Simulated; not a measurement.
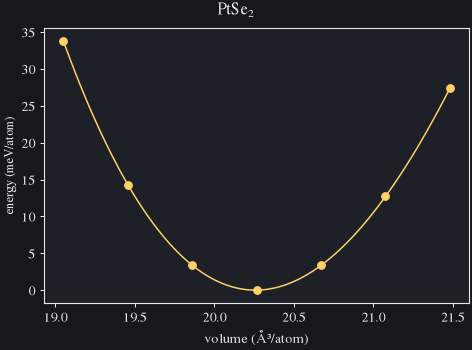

The figure shows the energy against volume for PtSe₂, space group P-3m1 (No. 164).

Cell as given: a = 3.724 Å, b = 3.724 Å, c = 5.062 Å, α = 90.00°, β = 90.00°, γ = 120.00°; 3 atoms.

How it was computed, with an electronic-structure code: plane-wave DFT, no spin polarisation; energies at scaled volumes of the given cell, shape and fractions fixed, counted from the fit's minimum, third-order Birch-Murnaghan fit. Level: PBEsol with D4.

- k mesh: 8×8×5
- occupations: Fermi–Dirac
- smearing width: 0.05 eV
- potentials: built-in PAW
- wave cutoff: 420 eV
- density cutoff: 1680 eV

Question: What equilibrium volume and bulk modulus follow from the curve?

Answer: A third-order Birch–Murnaghan fit gives V0 = 20.26 Å³/atom, B0 = 133 GPa and B′ = 4.9.

Caveats: spin-orbit coupling left out, heavy elements; the atomic fractions, and in a volume scan the shape, are frozen while scaling, which makes layered, chain and framework solids too stiff.

Run time: the PBEsol+D4 equation of state behind this (3 atoms in its input) needed 13 s of wall time on 2 threads of Arm Neoverse V2. The host was shared, so the time is rough. The program was a development build.
